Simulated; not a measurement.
**Rh: one change and its effect**

System: Rh (2 atoms in the cell).
Method of the first run: Kohn-Sham DFT of a periodic cell, HSE06, spin-orbit coupling, built-in PAW, no spin polarisation.

The structure derives from a Materials Project entry. Text and figures count atoms from 1; the logs count them from 0 in places.

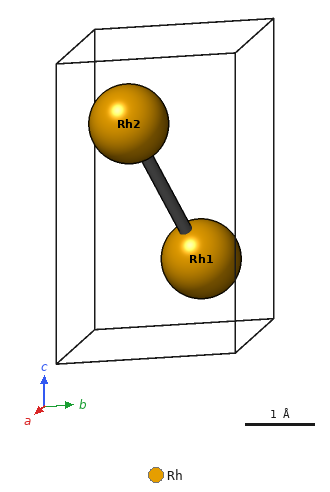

Fig. 1: The input geometry (ball-and-stick view of the cell of the calculation, seen slightly off an axis; atoms are numbered from 1 in the order of the input). An atom can appear more than once, as a periodic image. Near neighbours in the periodic cell (some may lie outside the picture): Rh has 12 Rh at 2.72 to 2.73 Å.

## The input, the first run
```yaml
crystal:
  lattice:
    - [2.7309790422, 0.0, 0.0]
    - [-1.3654895211, 2.3650972278, 0.0]
    - [0.0, 0.0, 4.428489]
  atoms:
    - { symbol: Rh, position: [0.3333333333, 0.6666666667, 0.25] }
    - { symbol: Rh, position: [0.6666666667, 0.3333333333, 0.75] }
hamiltonian:
  xc: hse06
  pseudopotentials: { kind: paw_fr }
magnetization:
  noncollinear: true
  spin_orbit: true
kpoints:
  mp_grid: { grid: [5, 5, 3] }
scf:
  occupations: { method: fermi_dirac, width: 0.05 }
output:
  forces: true
  stress: true
  eigenvalues: true
```

Hardware: 1 × NVIDIA H100 80GB HBM3, 2 threads of AMD EPYC (Zen 3), 144 GiB of memory available, shared host.

## Output, shortened to warnings, some set-up lines, iterations and results (the first run)
```
Warning: output.stress: scf.convergence.dr2_threshold = 1e-7 eV (the SCF's general default) is looser than the 2e-10 eV advised for a printed stress (1e-10 eV for each atom of the cell: 2). What an SCF threshold leaves in a stress goes as its square root, and in the free energy as the threshold itself, and one threshold admits the most on a small cell: of the crystals measured, under no hybrid …
Warning: output.stress: scf.exx.energy_threshold = 1e-6 eV is looser than the 2e-8 eV advised for a stress under a hybrid functional (1e-8 eV for each atom of the cell: 2). Every SCF of the exchange loop can meet its threshold on dr2 while the loop round them stops early: no threshold on dr2 bounds what that leaves in the stress. Set scf.exx.energy_threshold to 2e-8 eV or tighter. The threshold …
Basis set: ecut = 420 eV, 573 PW (Γ), exchange–correlation on 40×40×60 points (8 copies of the dense FFT grid, shifted against one another)
Symmetry: 24 space group operations + 24 with time reversal
k-points: 10 of 75
Initial density: superposition of atomic densities (chi_scale 0.1, normalization cell)
[...]
SCF iter   1: F=—  HF=-12810.144113 eV  |F-HF|=—  |Δ(HF+E_count)|=         —  Δρ=1.16e-1  dr2=3.77e0  dr2_m=0.00e0 (ungated)  ethr=1.00e-1  |M|=0.00e0 ∫|m|=0.00e0 μB  …
SCF iter   2: F=—  HF=-12809.494343 eV  |F-HF|=—  |Δ(HF+E_count)|=   6.50e-1  Δρ=7.22e-2  dr2=1.48e0  dr2_m=0.00e0 (ungated)  ethr=1.11e-2  |M|=0.00e0 ∫|m|=0.00e0 μB  …
SCF iter   3: F=—  HF=-12809.145930 eV  |F-HF|=—  |Δ(HF+E_count)|=   3.48e-1  Δρ=1.96e-2  dr2=7.76e-2  dr2_m=0.00e0 (ungated)  ethr=2.25e-4  |M|=0.00e0 ∫|m|=0.00e0 μB  …
SCF iter   4: F=—  HF=-12809.143989 eV  |F-HF|=—  |Δ(HF+E_count)|=   1.94e-3  Δρ=6.17e-3  dr2=1.01e-2  dr2_m=0.00e0 (ungated)  ethr=2.25e-4  |M|=0.00e0 ∫|m|=0.00e0 μB  …
SCF iter   5: F=—  HF=-12809.142576 eV  |F-HF|=—  |Δ(HF+E_count)|=   1.41e-3  Δρ=2.54e-3  dr2=1.60e-3  dr2_m=0.00e0 (ungated)  ethr=2.97e-5  |M|=0.00e0 ∫|m|=0.00e0 μB  …
[... 15 lines ...]
SCF iter   3: F=—  HF=-12806.962169 eV  |F-HF|=—  |Δ(HF+E_count)|=   3.27e-6  Δρ=2.45e-5  dr2=2.67e-7  dr2_m=0.00e0 (ungated)  ethr=4.42e-9  |M|=0.00e0 ∫|m|=0.00e0 μB  …
SCF iter   4: F=—  HF=-12806.962170 eV  |F-HF|=—  |Δ(HF+E_count)|=   3.54e-7  Δρ=3.95e-5  dr2=2.09e-7  dr2_m=0.00e0 (ungated)  ethr=2.38e-10  |M|=0.00e0 ∫|m|=0.00e0 μB  …
SCF iter   5: F=—  HF=-12806.962170 eV  |F-HF|=—  |Δ(HF+E_count)|=   9.44e-8  Δρ=9.05e-6  dr2=3.23e-8  dr2_m=0.00e0 (ungated)  ethr=2.38e-10  |M|=0.00e0 ∫|m|=0.00e0 μB  …
SCF iter   6: F=-12806.962170 eV  HF=-12806.962170 eV  |F-HF|=2.22e-10  |Δ(HF+E_count)|=   7.54e-8  Δρ=3.30e-6  dr2=8.69e-10  dr2_m=0.00e0 (ungated)  ethr=4.01e-11  …
SCF 3 converged in 6 iterations: F = -12806.962170 eV  dr2 = 8.69e-10
  Residual-converged pass: ⟨swp⟩=2.3  Hψ=704  notcnv=0  max |occ|·‖R‖ = 2.1e-6 eV (tolerance 2.4e-6 eV)  dr2=8.61e-10  dr2_m=0.00e0 (ungated)  dr2_onsite=6.31e-11  max |Δocc| = 1.8e-12
hybrid outer 2: dexx = +3.031e-5 eV, tail = 5.63e-8 eV, Δε = 3.60e-3 eV (about 1.66e-4 eV left of the loop's levels)
hybrid SCF converged: 2 outer / 12 inner (+10 warm-up), last move |dexx| = 3.03e-5 eV, tail = 5.63e-8 eV
Magnetization: |M| = 0.0000 μB,  M = (+0.0000, +0.0000, +0.0000) μB
Absolute magnetization: 0.0000 μB (∫|m|)
  site 0: m = (+0.0000, +0.0000, +0.0000) μB, |m| = 0.0000 μB  (R = 1.12 Å)
  site 1: m = (+0.0000, +0.0000, +0.0000) μB, |m| = 0.0000 μB  (R = 1.12 Å)
Free energy (F): -12806.962170 eV
Frozen-core exchange: fock
Harris-Foulkes:  -12806.962170 eV  (|F-HF|=2.22e-10)
Internal energy: -12806.931076 eV  (E = F + TS)
E sigma→0 (E₀):  -12806.946623 eV
Entropy (-TS):   -0.031094 eV (-15.547 meV/atom)
Fermi energy:    21.095547 eV
--- Per-component energies (eV) ---
  E_band       = -279.649648
  E_kinetic    = 1147.516657
  E_local      = -3226.625084  (includes V_loc(G=0)·N_el)
  E_nonlocal   = 706.936853
  E_hartree    = 1135.025190
  E_xc         = -353.117489
  E_vxc        = -439.686600  (∫ρ·V_xc dr)
  E_exx        = -123.923815  (= α·E_x^exact, valence–valence)
  E_paw        = -7140.222960  (= ΣΔE_a)
  E_vpaw       = -489.996066  (= ΣTr[D̂ρ^β])
  E_aug_tail   = 0.001737  (compensation charges beyond the density's cutoff)
  E_ewald      = -4951.499097
  E_core_change = -1.023067  (= ΣΔE_core)
  E_smearing   = -0.031094  (= −TS)
  E_closure    = 0.000000  (closes the sum)
  Σ components = -12806.962170   (vs F -12806.962170, Δ=0.00e0)
--- Forces (eV/Å), atoms counted from 1 ---
  atom   1  Rh     0.00000000    -0.00000000     0.00000000
  atom   2  Rh     0.00000000     0.00000000    -0.00000000
  max |Σ_I F_I| component: 6.94e-18 eV/Å
--- Stress (GPa, compression-positive) ---
      -11.416631       0.000000      -0.000000
        0.000000     -11.416631      -0.000000
       -0.000000      -0.000000     -10.957114
  P = ⅓ Tr σ = -11.2635 GPa (-112.635 kbar)
```

The second run used a changed input.

## The two runs side by side

| quantity | the first run | the second run |
| --- | --- | --- |
| outcome | converged | converged |
| free energy per atom (eV) | −6403.4811 | −6402.8743 |
| energy per atom, smearing taken to zero (eV) | −6403.4733 | −6402.8731 |
| gap on the mesh (eV) | 0.00 | 0.00 |
| pressure (GPa) | −11.26 | −11.33 |
| largest force (eV/Å) | 0.000 | 0.000 |
| SCF iterations | 22 | 50 |
| irreducible k-points | 10 | 10 |
| plane waves at Γ | 573 | 573 |
| wall time (shared host) | 33 s | 38 s |

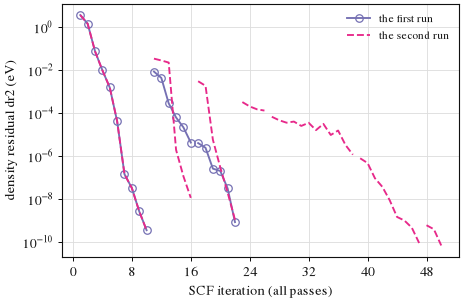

Fig. 2: Convergence of the two runs: density residual dr2 against the SCF iteration. A break in a curve parts two SCF passes. The first run takes 22 iterations in all, and the second run takes 50.

Which change of the input explains these differences?

The change (lines with − go, lines with + come):
```diff
-  xc: hse06
+  xc: pbe0
```

The total energies belong to different methods, so their difference says nothing on which is more stable or more accurate. The functional changes from HSE06 to PBE0. The SCF takes 50 iterations against 22.

## Output, shortened to warnings, some set-up lines, iterations and results (the second run)
```
Warning: output.stress: scf.convergence.dr2_threshold = 1e-7 eV (the SCF's general default) is looser than the 2e-10 eV advised for a printed stress (1e-10 eV for each atom of the cell: 2). What an SCF threshold leaves in a stress goes as its square root, and in the free energy as the threshold itself, and one threshold admits the most on a small cell: of the crystals measured, under no hybrid …
Warning: output.stress: scf.exx.energy_threshold = 1e-6 eV is looser than the 2e-8 eV advised for a stress under a hybrid functional (1e-8 eV for each atom of the cell: 2). Every SCF of the exchange loop can meet its threshold on dr2 while the loop round them stops early: no threshold on dr2 bounds what that leaves in the stress. Set scf.exx.energy_threshold to 2e-8 eV or tighter. The threshold …
Basis set: ecut = 420 eV, 573 PW (Γ), exchange–correlation on 40×40×60 points (8 copies of the dense FFT grid, shifted against one another)
Symmetry: 24 space group operations + 24 with time reversal
k-points: 10 of 75
Initial density: superposition of atomic densities (chi_scale 0.1, normalization cell)
[...]
SCF iter   1: F=—  HF=-12810.144201 eV  |F-HF|=—  |Δ(HF+E_count)|=         —  Δρ=1.16e-1  dr2=3.77e0  dr2_m=0.00e0 (ungated)  ethr=1.00e-1  |M|=0.00e0 ∫|m|=0.00e0 μB  …
SCF iter   2: F=—  HF=-12809.494479 eV  |F-HF|=—  |Δ(HF+E_count)|=   6.50e-1  Δρ=7.22e-2  dr2=1.48e0  dr2_m=0.00e0 (ungated)  ethr=1.11e-2  |M|=0.00e0 ∫|m|=0.00e0 μB  …
SCF iter   3: F=—  HF=-12809.146081 eV  |F-HF|=—  |Δ(HF+E_count)|=   3.48e-1  Δρ=1.96e-2  dr2=7.76e-2  dr2_m=0.00e0 (ungated)  ethr=2.25e-4  |M|=0.00e0 ∫|m|=0.00e0 μB  …
SCF iter   4: F=—  HF=-12809.144140 eV  |F-HF|=—  |Δ(HF+E_count)|=   1.94e-3  Δρ=6.17e-3  dr2=1.01e-2  dr2_m=0.00e0 (ungated)  ethr=2.25e-4  |M|=0.00e0 ∫|m|=0.00e0 μB  …
SCF iter   5: F=—  HF=-12809.142726 eV  |F-HF|=—  |Δ(HF+E_count)|=   1.41e-3  Δρ=2.54e-3  dr2=1.61e-3  dr2_m=0.00e0 (ungated)  ethr=2.97e-5  |M|=0.00e0 ∫|m|=0.00e0 μB  …
[... 47 lines ...]
SCF 6 converged in 9 iterations: F = -12805.748671 eV  dr2 = 9.27e-11
SCF iter   1: F=—  HF=-12805.748671 eV  |F-HF|=—  |Δ(HF+E_count)|=         —  Δρ=2.21e-6  dr2=6.20e-10  dr2_m=0.00e0 (ungated)  ethr=6.97e-11  |M|=0.00e0 ∫|m|=0.00e0 μB  …
SCF iter   2: F=—  HF=-12805.748671 eV  |F-HF|=—  |Δ(HF+E_count)|=  5.93e-10  Δρ=1.91e-6  dr2=4.05e-10  dr2_m=0.00e0 (ungated)  ethr=1.40e-12 (applied; sched 1.07e-12)  …
SCF iter   3: F=-12805.748671 eV  HF=-12805.748671 eV  |F-HF|=2.91e-11  |Δ(HF+E_count)|=  4.35e-10  Δρ=5.96e-7  dr2=7.10e-11  dr2_m=0.00e0 (ungated)  ethr=1.58e-12 (applied; …
SCF 7 converged in 3 iterations: F = -12805.748671 eV  dr2 = 7.10e-11
  Residual-converged pass: ⟨swp⟩=2.2  Hψ=704  notcnv=0  max |occ|·‖R‖ = 3.5e-7 eV (tolerance 4.0e-7 eV)  dr2=7.09e-11  dr2_m=0.00e0 (ungated)  dr2_onsite=3.11e-12  max |Δocc| = 9.5e-15
hybrid outer 6: dexx = +3.894e-9 eV, tail = 1.54e-9 eV, Δε = 3.88e-5 eV (about 8.14e-5 eV left of the loop's levels), ΔF = 1.16e-18 eV/Å (tail 1.30e-3)
hybrid SCF converged: 6 outer / 40 inner (+10 warm-up), last move |dexx| = 3.89e-9 eV, tail = 1.54e-9 eV
Magnetization: |M| = 0.0000 μB,  M = (+0.0000, +0.0000, +0.0000) μB
Absolute magnetization: 0.0000 μB (∫|m|)
  site 0: m = (+0.0000, +0.0000, +0.0000) μB, |m| = 0.0000 μB  (R = 1.12 Å)
  site 1: m = (+0.0000, +0.0000, +0.0000) μB, |m| = 0.0000 μB  (R = 1.12 Å)
Free energy (F): -12805.748671 eV
Frozen-core exchange: fock
Harris-Foulkes:  -12805.748671 eV  (|F-HF|=2.91e-11)
Internal energy: -12805.743575 eV  (E = F + TS)
E sigma→0 (E₀):  -12805.746123 eV
Entropy (-TS):   -0.005096 eV (-2.548 meV/atom)
Fermi energy:    20.944374 eV
--- Per-component energies (eV) ---
  E_band       = -292.889807
  E_kinetic    = 1147.572525
  E_local      = -3226.493261  (includes V_loc(G=0)·N_el)
  E_nonlocal   = 706.797251
  E_hartree    = 1134.956874
  E_xc         = -341.625288
  E_vxc        = -428.321393  (∫ρ·V_xc dr)
  E_exx        = -137.917388  (= α·E_x^exact, valence–valence)
  E_paw        = -7136.512717  (= ΣΔE_a)
  E_vpaw       = -486.525579  (= ΣTr[D̂ρ^β])
  E_aug_tail   = 0.001737  (compensation charges beyond the density's cutoff)
  E_ewald      = -4951.499097
  E_core_change = -1.024211  (= ΣΔE_core)
  E_smearing   = -0.005096  (= −TS)
  E_closure    = 0.000000  (closes the sum)
  Σ components = -12805.748671   (vs F -12805.748671, Δ=0.00e0)
--- Forces (eV/Å), atoms counted from 1 ---
  atom   1  Rh     0.00000000    -0.00000000     0.00000000
  atom   2  Rh     0.00000000     0.00000000    -0.00000000
  max |Σ_I F_I| component: 3.47e-18 eV/Å
--- Stress (GPa, compression-positive) ---
      -12.935661      -0.000000      -0.000000
        0.000000     -12.935661      -0.000000
       -0.000000      -0.000000      -8.104152
  P = ⅓ Tr σ = -11.3252 GPa (-113.252 kbar)
```

For both runs: The k-point mesh may be coarse for a cell of this size, so the results may not be converged. For the first run: Warnings: the exchange loop's threshold is looser than advised for the stress; the SCF threshold is looser than advised for the printed stress. For the second run: Warnings: no lower state was ruled out; the exchange loop's threshold is looser than advised for the stress; the SCF threshold is looser than advised for the printed stress.
